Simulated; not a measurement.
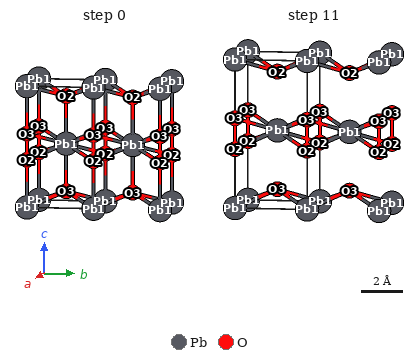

The structure of crystalline PbO₂ (a generated structure, set up in I4/mmm) (coarse preliminary run) before (left) and after (right) a relaxation, at one scale.

A ball-and-stick model of the conventional cell (2 times the calculation's cell), repeated 1 × 2 × 1 with one cell outlined, seen slightly off an axis. Lengths and directions refer to the drawn axes.

Case: Ba → Pb on all its sites, cell and atoms relaxed.

Level of theory: DFT PBE, scalar-relativistic, plane waves, PAW.

Input file:
```yaml
crystal:
  lattice:
    - [-1.662372293, 1.662372293, 3.0013915747]
    - [1.662372293, -1.662372293, 3.0013915747]
    - [1.662372293, 1.662372293, -3.0013915747]
  atoms:
    - { symbol: Pb, position: [0.0, 0.0, 0.0] }
    - { symbol: O, position: [0.392281618, 0.392281618, 0.0] }
    - { symbol: O, position: [0.607718382, 0.607718382, 0.0] }
basis:
  ecutwfc: 420
kpoints:
  mp_grid: { grid: [8, 8, 8] }
hamiltonian:
  xc: pbe
scf:
  occupations: { method: gaussian, width: 0.1 }
output:
  forces: true
  stress: true
  eigenvalues: true
relax:
  adjacent_minimum: "off"
  f_tol: 0.05
  max_steps: 60
  cell: { stress_tol: 0.5 }
```

What changed between the two?

Over 8 accepted moves (11 points after the start) the energy falls by 780 meV per atom. The largest force component goes from 8.2 to 0.019 eV/Å. The pressure goes from 68.44 to 0.02 GPa. At 3 points the geometry stayed and the basis and grid were re-selected for the new cell (energy shift of 55.8 meV per atom at most each time). The largest moves relative to the cell, 0.027 Å, are those of O2 and O3. O3 goes along −c. Pb stays in place. Cell: a = b 3.325 → 3.601 Å (+8.3 %), c 6.003 → 7.354 Å (+22.5 %). Volume +43.7 %. Some distances before and after: Pb1–O2 2.355 → 2.912 Å, O2–O3 1.293 → 1.530 Å, Pb1–O2 (another image) 2.438 → 2.659 Å. Bond angles that change, for instance: Pb1–O2–Pb1 149.2° → 146.6°. The space group stays I4/mmm (No. 139).

Time and hardware: the PBE cell relaxation behind this (3 atoms in its input) needed 20 s on one thread (processor not recorded). The program was a development build.
